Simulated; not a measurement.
System: rutile-type CaCl$_{2}$, space group P4_2/mnm (No. 136), 6 atoms in the cell.

Space group P4_2/mnm (No. 136). a = 6.405 Å, b = 6.405 Å, c = 4.184 Å, α = 90.00°, β = 90.00°, γ = 90.00°
```json
{"atom": "Ca", "site": "2a", "symmetry": "m.mm", "x": "0.0000", "y": "0.0000", "z": "0.0000"}
{"atom": "Cl", "site": "4f", "symmetry": "m.2m", "x": "0.1968", "y": "0.8032", "z": "0.5000"}
```

Method: PBEsol, built-in PAW, no spin polarisation, no spin-orbit coupling, 4×4×7 k mesh, 420 eV cutoff, Fermi-Dirac smearing of 0.05 eV.

What does the calculation give for the electronic structure? The path is Γ–X–M–Γ–Z–R–A–Z|X–R|M–A.

The material is gapped. The gap along this path is 5.23 eV and direct: both edges lie at Γ. The top valence level at Γ is a single band, not degenerate (spin aside). The top valence band spans 0.7 eV and the lowest conduction band 1.0 eV. The direct gaps are 6.06 eV at R, 5.98 eV at X and 6.91 eV at Z.

The PAW data sets were made with another functional. LDA, GGA and most meta-GGA functionals understate gaps. The cell comes from a database of computed structures, and whether it is the stable form of this composition wasn't checked.

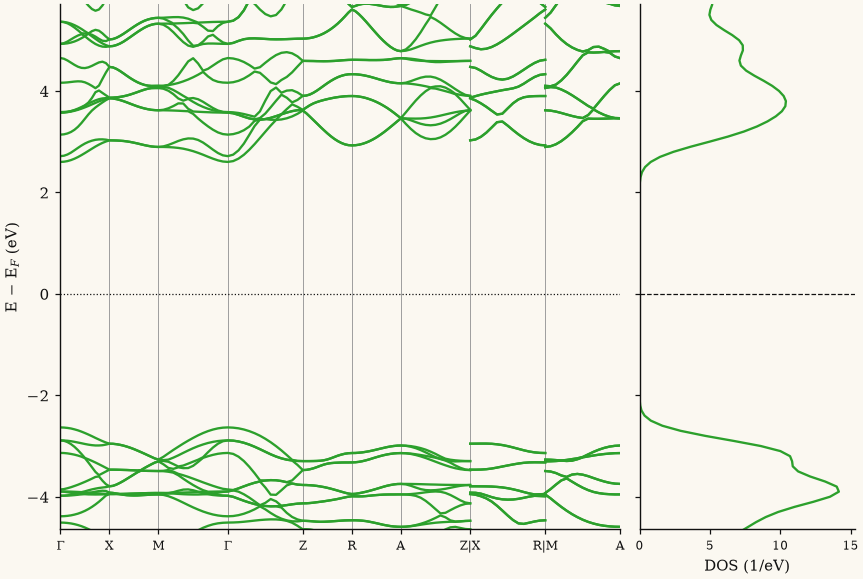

Band structure and density of states. Energies are counted from the Fermi level. The DOS curve is built from the levels of the k mesh with Gaussians 0.55 eV wide, which also blur the band edges; ripples of that width can come from the mesh.

The PBEsol band structure behind this (6 atoms in its input) took 47 s (wall time) on 2 threads of Intel Xeon at 2.5 GHz (Skylake/Cascade Lake), with a peak memory of 0.7 GiB. Command: `dft run input.yaml --threads 2 --pin off --max-ram 5632MiB --backend cpu --events-out ev --progress --plain --runs-dir out`. The host was shared, and the program was a development build.
